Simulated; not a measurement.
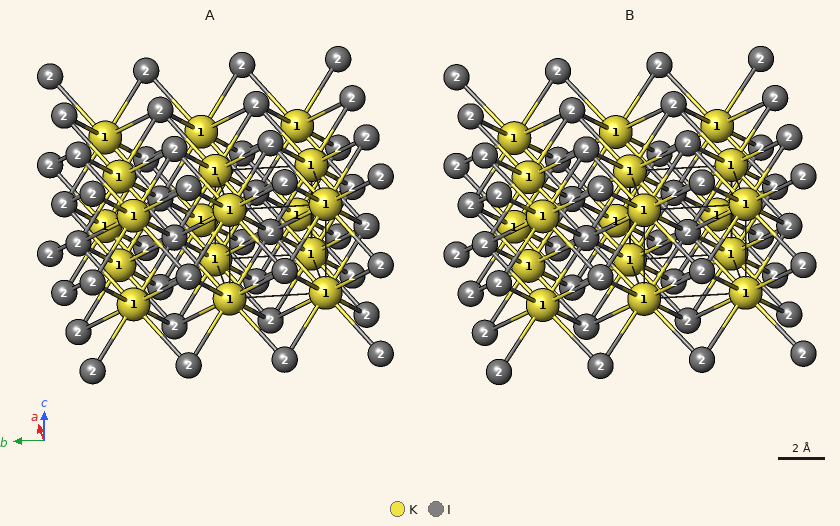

Two geometries of a crystal of KI (built on the database structure type) at its r2SCAN-relaxed geometry: one is the relaxed structure, the other was perturbed away from it. The picture is a ball-and-stick view of the cell of the calculation, repeated 2 × 2 × 1 with one cell outlined, seen from a free direction.

These are results of DFT, r2SCAN, plane waves, PAW, not measurements. Set-up: plane-wave cutoff 500 eV; k-point mesh 6 × 6 × 6; occupations fixed; no spin polarisation.

Question: Which one is perturbed?

Answer: Structure B is the perturbed one. The cell is strained by +5.7 % along b and none across it (volume +5.7 %). The atoms were relaxed with r2SCAN under that strain, and this is a single point on that geometry. Among the bonded contacts that change: I–K 3.716 → 3.788 Å. The space group (tolerance 0.01 Å) goes from Pm-3m (No. 221) to P4/mmm (No. 123). It costs 12.6 meV per atom. The pressure goes from 0.0 to −0.7 GPa. The principal stresses (compression positive) are −1.7 GPa along b and −0.1 GPa across it. All forces vanish by symmetry.

Timing: of two timed runs behind this (r2SCAN single point; inputs of 2 atoms), the shorter took 1.8 s of wall time and the longer 2.6 s, on 4 threads of Intel Xeon Platinum 8259CL (Skylake/Cascade Lake). The hosts were shared with other jobs. The program was a development build.
